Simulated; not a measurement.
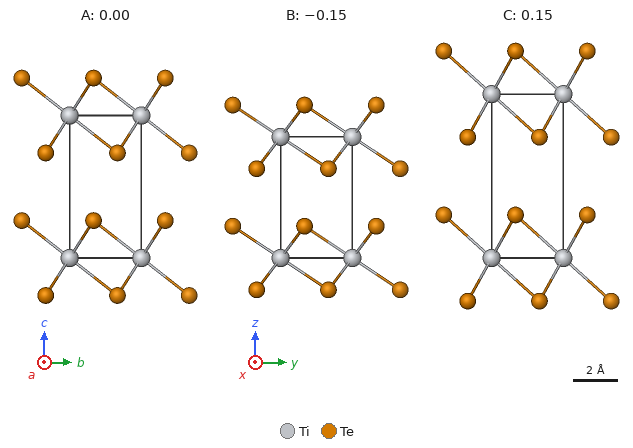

Energy scan for crystalline TiTe$_{2}$ (P-3m1), in which the cell is strained along z alone, with the atoms kept at their fractional coordinates. x, y and z are the Cartesian axes of the input. The picture is a ball-and-stick view of the cell of the calculation, repeated 2 × 1 × 1 with one cell outlined, seen along the a axis.

Level of theory: DFT PBE, scalar-relativistic, plane waves, PAW. (plane-wave cutoff 420 eV; k-point mesh 12 × 12 × 8; occupations gaussian; smearing width 0.15 eV; no spin polarisation). Energies (free energies at the smearing named) are counted from the cell as listed in its source, which wasn't relaxed.

**Rank the frames from lowest to highest energy.**

Lowest first: A (the strain 0.00, 0.0 meV/atom), C (the strain 0.15, 125.8 meV/atom), B (the strain −0.15, 294.3 meV/atom). Over the whole scan: the lowest computed point lies at the strain 0.00 (0.0 meV/atom). The end points stand at 294.3 meV/atom (−0.15) and 125.8 meV/atom (0.15). The unrelaxed reference is under a pressure of 0.9 GPa, which tilts the curve. The distortion keeps the space group P-3m1. At the strain −0.15 the cell of the drawing goes c 6.498 → 5.523 Å.

Limits of the set-up: without a dispersion correction the spacing of layers or molecules that only dispersion holds together is unreliable.

Cost: 10 of the runs behind this (PBE single point; inputs of 3 atoms) needed 13 to 20 s of wall time each (median 15 s), on one thread of Arm Neoverse V1 or Arm Neoverse V2. Launch command: `dft run input.yaml --threads 1 --pin off --max-ram 2560MiB --backend cpu --events-out ev --progress --plain --runs-dir out`. The hosts were shared, and the program was a development build.
